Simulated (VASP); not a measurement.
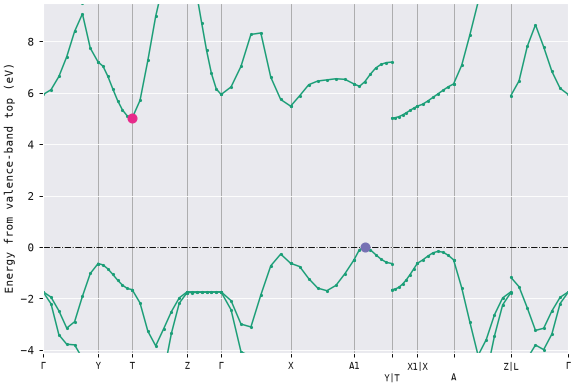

Describe the figure.

Band structure of BN, space group Fmm2 (No. 42), 2 atoms in the primitive cell (a = 4.11 Å, b = 2.50 Å, c = 3.71 Å, α = 80.29°, β = 36.85°, γ = 62.86°). VASP; HSE06, VASP PAW PBE potentials, release 64 (N, B), no spin polarisation, no spin-orbit coupling, 8×8×8 k mesh, 520 eV cutoff, Gaussian smearing of 0.02 eV. Energies are counted from the top of the valence band.

The bands leave a gap. The gap along this path is 5.02 eV and indirect, from the valence-band top between A1 and Y to the conduction-band bottom at T; the smallest direct gap is 6.02 eV, between Γ and X. The direct gaps are 7.84 eV at Y, 6.68 eV at T and 6.84 eV at A1.

The PAW data sets were made with another functional. The usual form of BN is layered hexagonal. The cell was derived from a database entry in an earlier step, so it needn't be the measured one. In reduced coordinates of the cell that was run, Y is (−0.5, −0.5, 0), T is (−1, −0.5, −0.5), Z is (−0.5, 0, −0.5), X is (0, −0.366, −0.366), A1 is (−0.5, −0.699, −0.199), X1 is (−1, −0.634, −0.634), A is (−0.5, −0.301, −0.801) and L is (−0.5, −0.5, −0.5).

Time and hardware: the HSE06 band structure behind this (2 atoms in its input) needed 52 min on one MPI rank of Intel Xeon 6975P-C (Granite Rapids). Launch command: `mpirun -np 1 vasp_std > vasp.out`. The host was shared with other jobs.
